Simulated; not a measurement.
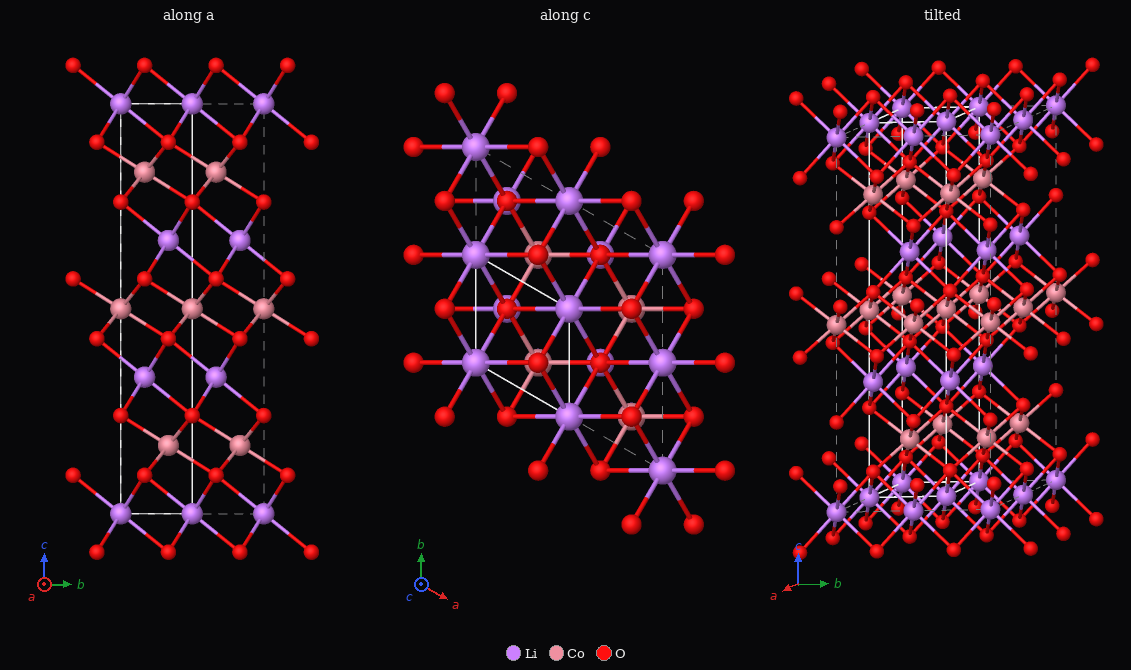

Crystal structure, ball-and-stick style, seen along the a axis, along the c axis and slightly off an axis. Solid lines give the conventional unit cell, repeated here 2×2×1 times. A few atoms beyond the faces are included. Cell: a = 2.809 Å, b = 2.809 Å, c = 13.946 Å, α = 90.00°, β = 90.00°, γ = 120.00°.

Describe the arrangement of the atoms.

Chemical formula LiCoO2. The structure has R-3m (No. 166) symmetry and a rhombohedral (trigonal R) lattice. Among the common structure types it is α-NaFeO₂ type. The cell has 12 atoms, namely 3 Li, 3 Co, 6 O. Li bonds to six O in a distorted octahedral arrangement at about 2.1 Å. Around each Co lie six O in an octahedral arrangement at about 1.9 Å. The O atoms are each bonded to three Li and three Co in a distorted octahedral arrangement (about 2.1 Å to Li, 1.9 Å to Co). With all bonds counted the structure is a three-dimensional framework. Leaving out the bonds to Li, what remains is CoO2 layers parallel to (001).

Origin of the cell: a measured structure from the Crystallography Open Database. A relaxation with DFT r2SCAN, scalar-relativistic, plane waves, PAW gave the geometry drawn.

Cost: the r2SCAN cell relaxation behind this (4 atoms in its input) took 61 s of wall time on one thread (processor not recorded). The command was `dft run input.yaml --threads 1 --pin off --max-ram 2560MiB --backend cpu --events-out ev --progress --plain --runs-dir out`. The program was a development build.
